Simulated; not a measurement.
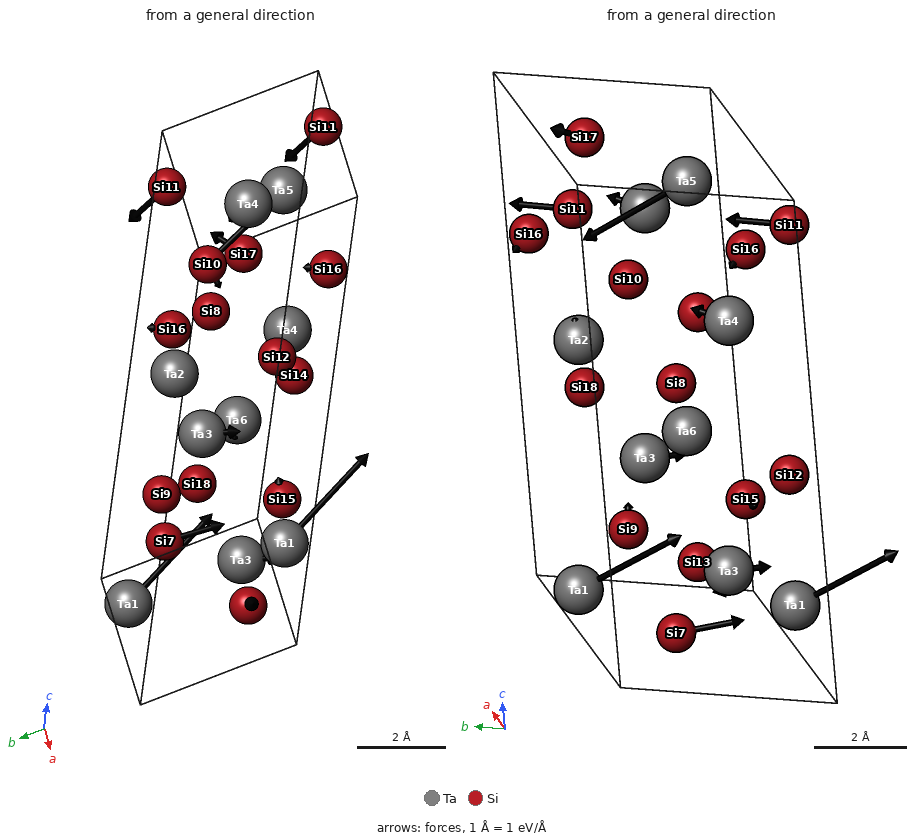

A spheres-only picture of a crystal structure, seen from two general directions. The simulation cell is outlined; an atom on or near a face, edge or corner is repeated at each equivalent position. The arrows are the computed forces on the atoms.

System: TaSi₂. Results below were computed with DFT PBEsol, scalar-relativistic, plane waves, PAW; the settings were E_cut = 420 eV, a 9×9×3 grid in reciprocal space, Gaussian smearing of 0.15 eV, no spin polarisation.

> Has this structure been optimised to equilibrium?

No. The atoms still feel forces of up to about 2.3 eV/Å, far above a usual threshold of 0.01 to 0.03 eV/Å.

> Which atom feels the largest force?

Ta1 and Ta5, about 2.3 eV/Å.

Provenance: a structure as deposited in the Crystallography Open Database. The cell was then strained or its atoms displaced on purpose. An electronic-structure calculation with the program was run on it.

Time and hardware: the PBEsol single point behind this (18 atoms in its input) took 74 s on 2 threads of Arm Neoverse V1, with a peak memory of 1.2 GiB. The host was shared, and the program was a development build.
